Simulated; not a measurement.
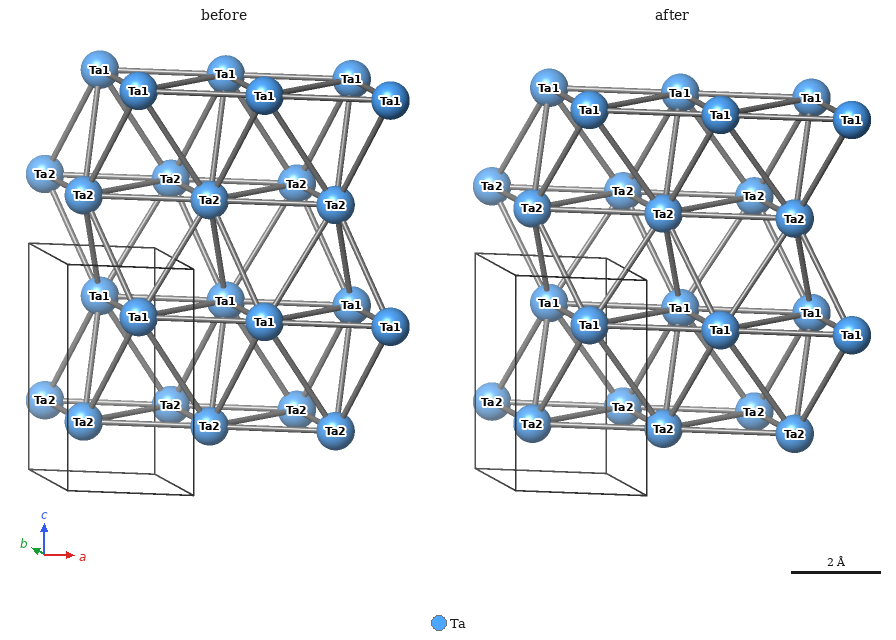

Left: a symmetric starting cell of Ta. Right: the same structure after one change, at the same scale. The picture is a ball-and-stick view of the cell of the calculation, repeated 3 × 2 × 2 with one cell outlined, seen slightly off an axis.

The calculation used DFT PBE, scalar-relativistic, plane waves, PAW. (plane-wave cutoff 420 eV; k-point mesh 18 × 18 × 8; occupations gaussian; smearing width 0.1 eV; no spin polarisation)

Q: What distinguishes the right structure from the left one?

A: The cell is strained by −4.8 % along c and +4.2 % across it (volume +3.2 %), the atoms keeping their fractional coordinates. No relaxation follows. The starting cell wasn't computed here and needn't be at equilibrium, so the pressure needn't be due to the change alone.

Q: What does the change do?

A: Near-neighbour distances before and after: Ta–Ta 2.900 → 3.021 Å, Ta–Ta 3.078 → 3.014 Å. The space group stays P6_3/mmc (No. 194). The pressure is −6.5 GPa (not all of it need come from the change, since the unchanged cell can be under pressure at this level too). The principal stresses (compression positive) are 0.9 GPa along c and −10.2 GPa across it. All forces vanish by symmetry.

Time and hardware: the PBE single point behind this (2 atoms in its input) took 8 s (wall time) on one thread (processor not recorded). The program was a development build.
